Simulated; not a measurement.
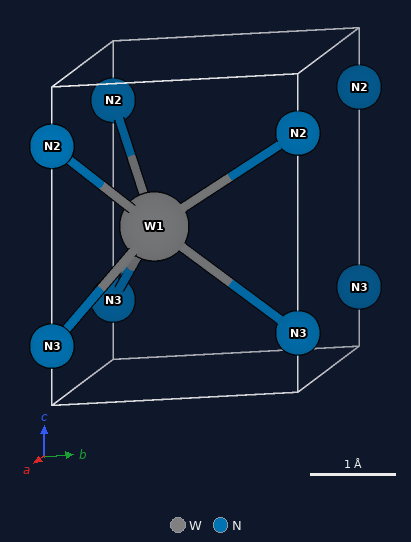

Fig. 1: The input geometry of run 1 (ball-and-stick view of the cell of the calculation, seen slightly off an axis; atoms are numbered from 1 in the order of the input). An atom can appear more than once, as a periodic image.

## Two runs on WN2

System: WN2 (P-6m2, 3 atoms in the cell).
Method of run 1: DFT, r2SCAN, plane waves, PAW, no spin polarisation.

The structure derives from a Materials Project entry. The geometry comes from this level: r2SCAN (a point of a series of strains). Text and figures count atoms from 1; the logs count them from 0 in places.

**Input file, run 1**
```yaml
crystal:
  lattice:
    - [3.0302045312, 0.0, 0.0]
    - [-1.5151022656, 2.6242341027, 0.0]
    - [0.0, 0.0, 3.834084084]
  atoms:
    - { symbol: W, position: [0.6666666667, 0.3333333333, 0.5] }
    - { symbol: "N", position: [0.0, 0.0, 0.8136987935] }
    - { symbol: "N", position: [0.0, 0.0, 0.1863012065] }
kpoints:
  mp_grid: { grid: [12, 12, 6] }
  band_path:
    path:
      - [0.0, 0.0, 0.0]
      - [0.5, 0.0, 0.0]
      - [0.3333333333, 0.3333333333, 0.0]
      - [0.0, 0.0, 0.5]
      - [0.5, 0.0, 0.5]
      - [0.3333333333, 0.3333333333, 0.5]
      - [0.3, 0.3, 0.5]
    npoints: 1
hamiltonian:
  xc: r2scan
scf:
  occupations: { method: fixed }
  n_extra_bands: 4
output:
  forces: true
  stress: true
  eigenvalues: true
```

Command:
```bash
dft run input.yaml --threads 4 --pin off --max-ram 4608MiB --backend cpu --events-out ev --progress --plain --runs-dir out
```

Hardware: 4 threads of Arm Neoverse V1, 24 GiB of memory available, shared host.

**Output, shortened to warnings, some set-up lines, iterations and results (run 1)**
```
Basis set: ecut = 500 eV, 769 PW (Γ), exchange–correlation on 96×96×120 points (64 copies of the dense FFT grid, shifted against one another)
Symmetry: 12 space group operations
k-points: 76 of 864 (time reversal used)
Initial density: superposition of atomic densities (neutral atoms: chi_scale 0, normalization atom), corrected by the library's trained network
[...]
SCF iter   1: F=—  HF=-11167.704306 eV  |F-HF|=—  |Δ(HF+E_count)|=         —  Δρ=1.29e-2  dr2=2.24e-2  dr2_τ=2.50e-1  ethr=1.77e-3  ⟨swp⟩=4.4  Hψ=5698  notcnv=0  defer=133
SCF iter   2: F=—  HF=-11167.802834 eV  |F-HF|=—  |Δ(HF+E_count)|=   9.85e-2  Δρ=7.26e-3  dr2=7.48e-3  dr2_τ=5.98e-4  ethr=9.32e-5  ⟨swp⟩=2.1  Hψ=2588  notcnv=0  defer=152
SCF iter   3: F=—  HF=-11167.811106 eV  |F-HF|=—  |Δ(HF+E_count)|=   8.27e-3  Δρ=7.40e-3  dr2=2.43e-2  dr2_τ=2.28e-3  ethr=3.12e-5  ⟨swp⟩=3.4  Hψ=2498  notcnv=0  defer=152  …
SCF iter   4: F=—  HF=-11167.805983 eV  |F-HF|=—  |Δ(HF+E_count)|=   5.12e-3  Δρ=1.01e-3  dr2=3.27e-4  dr2_τ=2.04e-5  ethr=3.12e-5  ⟨swp⟩=2.1  Hψ=1902  notcnv=0  defer=152
SCF iter   5: F=—  HF=-11167.805926 eV  |F-HF|=—  |Δ(HF+E_count)|=   5.78e-5  Δρ=2.96e-4  dr2=2.23e-5  dr2_τ=2.51e-6  ethr=1.36e-6  ⟨swp⟩=2.0  Hψ=1951  notcnv=0  defer=152
SCF iter   6: F=—  HF=-11167.805929 eV  |F-HF|=—  |Δ(HF+E_count)|=   3.14e-6  Δρ=1.29e-4  dr2=5.18e-6  dr2_τ=1.60e-7  ethr=9.30e-8  ⟨swp⟩=2.3  Hψ=1774  notcnv=0  defer=1
SCF iter   7: F=—  HF=-11167.805929 eV  |F-HF|=—  |Δ(HF+E_count)|=   4.04e-7  Δρ=4.08e-5  dr2=5.02e-7  dr2_τ=1.87e-8  ethr=2.16e-8  ⟨swp⟩=2.3  Hψ=1715  notcnv=0  defer=1
SCF iter   8: F=-11167.805929 eV  HF=-11167.805929 eV  |F-HF|=4.89e-9  |Δ(HF+E_count)|=   3.30e-8  Δρ=5.97e-6  dr2=1.04e-8  dr2_τ=4.17e-10  ethr=4.17e-10  ⟨swp⟩=7.4  Hψ=6164  …
SCF 1 converged in 8 iterations: F = -11167.805929 eV  dr2 = 1.04e-8
NSCF: frozen V_eff on 7 k-points
SCF converged after 8 iterations
Free energy (F): -11167.805929 eV
Harris-Foulkes:  -11167.805929 eV  (|F-HF|=4.89e-9)
Internal energy: -11167.805929 eV  (E = F + TS)
E sigma→0 (E₀):  -11167.805929 eV
Fermi energy:    16.172626 eV
--- Per-component energies (eV) ---
  E_band       = -134.111490
  E_kinetic    = 711.239244
  E_local      = -1114.092561  (includes V_loc(G=0)·N_el)
  E_nonlocal   = 89.869058
  E_hartree    = 377.050217
  E_xc         = -366.858930
  E_vxc        = -426.839979  (∫ρ·V_xc dr)
  E_paw        = -8849.983365  (= ΣΔE_a)
  E_vpaw       = -171.377373  (= ΣTr[D̂ρ^β])
  E_aug_tail   = 0.000004  (compensation charges beyond the density's cutoff)
  E_vtau       = 22.989876  (kinetic-family band-sum trace: ∫τ·v_τ [+ j·A + Jᵃ·Aᵃ] dr)
  E_ewald      = -2014.382518
  E_core_change = -0.647078  (= ΣΔE_core)
  E_smearing   = -0.000000  (= −TS)
  E_closure    = -0.000000  (closes the sum)
  Σ components = -11167.805929   (vs F -11167.805929, Δ=0.00e0)
--- Forces (eV/Å), atoms counted from 1 ---
  atom   1  W      0.00000000    -0.00000000     0.00000000
  atom   2  N      0.00000000    -0.00000000    -0.00054009
  atom   3  N      0.00000000    -0.00000000     0.00054009
  max |Σ_I F_I| component: 6.85e-16 eV/Å
--- Stress (GPa, compression-positive) ---
      -25.929252       0.000000       0.000000
       -0.000000     -25.929252       0.000000
        0.000000       0.000000       0.000647
  P = ⅓ Tr σ = -17.2860 GPa (-172.860 kbar)
```

For run 2 the input was changed thus:
```diff
-  xc: r2scan
+  xc: pbe
-  occupations: { method: fixed }
+  occupations: { method: fermi_dirac, width: 0.02 }
+  write_density: true
+  write_potential: true
+  elf: true
+  volumetric_format: npy
```

Predict how the results change.

The total energies belong to different methods, so their difference says nothing on which is more stable or more accurate. The gap on the mesh goes from 0.89 to 0.84 eV. The pressure goes from −17.29 to −11.61 GPa. The largest force goes from 0.001 to 0.063 eV/Å. The functional changes from r2SCAN to PBE. The SCF takes 6 iterations against 8. The default cutoff goes from 500 to 420 eV with the change. The plane waves at Γ go from 769 to 577.

**Output, shortened to warnings, some set-up lines, iterations and results (run 2)**
```
Basis set: ecut = 420 eV, 577 PW (Γ), exchange–correlation on 48×48×54 points (8 copies of the dense FFT grid, shifted against one another)
Symmetry: 12 space group operations
k-points: 76 of 864 (time reversal used)
Initial density: superposition of atomic densities (neutral atoms: chi_scale 0, normalization atom), corrected by the library's trained network
[...]
SCF iter   1: F=—  HF=-11153.464219 eV  |F-HF|=—  |Δ(HF+E_count)|=         —  Δρ=1.02e-2  dr2=1.52e-2  ethr=1.77e-3  ⟨swp⟩=6.2  Hψ=6409  notcnv=0
SCF iter   2: F=—  HF=-11153.464751 eV  |F-HF|=—  |Δ(HF+E_count)|=   5.31e-4  Δρ=5.04e-3  dr2=2.93e-3  ethr=6.35e-5  ⟨swp⟩=2.0  Hψ=2158  notcnv=0
SCF iter   3: F=—  HF=-11153.465595 eV  |F-HF|=—  |Δ(HF+E_count)|=   8.44e-4  Δρ=6.21e-4  dr2=8.67e-5  ethr=1.22e-5  ⟨swp⟩=2.4  Hψ=1703  notcnv=0
SCF iter   4: F=—  HF=-11153.465616 eV  |F-HF|=—  |Δ(HF+E_count)|=   2.13e-5  Δρ=1.07e-4  dr2=1.09e-6  ethr=3.61e-7  ⟨swp⟩=2.0  Hψ=1748  notcnv=0
SCF iter   5: F=-11153.465617 eV  HF=-11153.465617 eV  |F-HF|=8.79e-8  |Δ(HF+E_count)|=   9.33e-7  Δρ=3.31e-5  dr2=7.23e-8  ethr=4.54e-9  ⟨swp⟩=2.1  Hψ=2008  notcnv=0
SCF iter   6: F=-11153.465617 eV  HF=-11153.465617 eV  |F-HF|=4.55e-10  |Δ(HF+E_count)|=   9.67e-8  Δρ=2.92e-6  dr2=1.70e-9  ethr=3.01e-10  ⟨swp⟩=6.8  Hψ=7776  notcnv=0
SCF 1 converged in 6 iterations: F = -11153.465617 eV  dr2 = 1.70e-9
NSCF: frozen V_eff on 7 k-points
SCF converged after 6 iterations
Free energy (F): -11153.465617 eV
Harris-Foulkes:  -11153.465617 eV  (|F-HF|=4.55e-10)
Internal energy: -11153.465617 eV  (E = F + TS)
E sigma→0 (E₀):  -11153.465617 eV
Fermi energy:    16.746703 eV
--- Per-component energies (eV) ---
  E_band       = -112.813217
  E_kinetic    = 710.131196
  E_local      = -1113.667660  (includes V_loc(G=0)·N_el)
  E_nonlocal   = 90.071091
  E_hartree    = 376.498576
  E_xc         = -385.869723
  E_vxc        = -389.968852  (∫ρ·V_xc dr)
  E_paw        = -8816.246718  (= ΣΔE_a)
  E_vpaw       = -162.375190  (= ΣTr[D̂ρ^β])
  E_aug_tail   = 0.000139  (compensation charges beyond the density's cutoff)
  E_ewald      = -2014.382518
  E_smearing   = -0.000000  (= −TS)
  E_closure    = 0.000000  (closes the sum)
  Σ components = -11153.465617   (vs F -11153.465617, Δ=0.00e0)
--- Forces (eV/Å), atoms counted from 1 ---
  atom   1  W      0.00000000    -0.00000000     0.00000000
  atom   2  N      0.00000000    -0.00000000     0.06332494
  atom   3  N      0.00000000    -0.00000000    -0.06332494
  max |Σ_I F_I| component: 6.85e-16 eV/Å
--- Stress (GPa, compression-positive) ---
      -20.185491       0.000000       0.000000
        0.000000     -20.185491       0.000000
        0.000000       0.000000       5.539730
  P = ⅓ Tr σ = -11.6104 GPa (-116.104 kbar)
```

**The two runs side by side**

| quantity | run 1 | run 2 |
| --- | --- | --- |
| outcome | converged | converged |
| free energy per atom (eV) | −3722.6020 | −3717.8219 |
| gap on the mesh (eV) | 0.89 | 0.84 |
| pressure (GPa) | −17.29 | −11.61 |
| largest force (eV/Å) | 0.001 | 0.063 |
| SCF iterations | 8 | 6 |
| irreducible k-points | 76 | 76 |
| plane waves at Γ | 769 | 577 |
| wall time (shared host) | 3.7 s | 1.6 s |

For both runs: Spin–orbit coupling is left out, which matters for W.
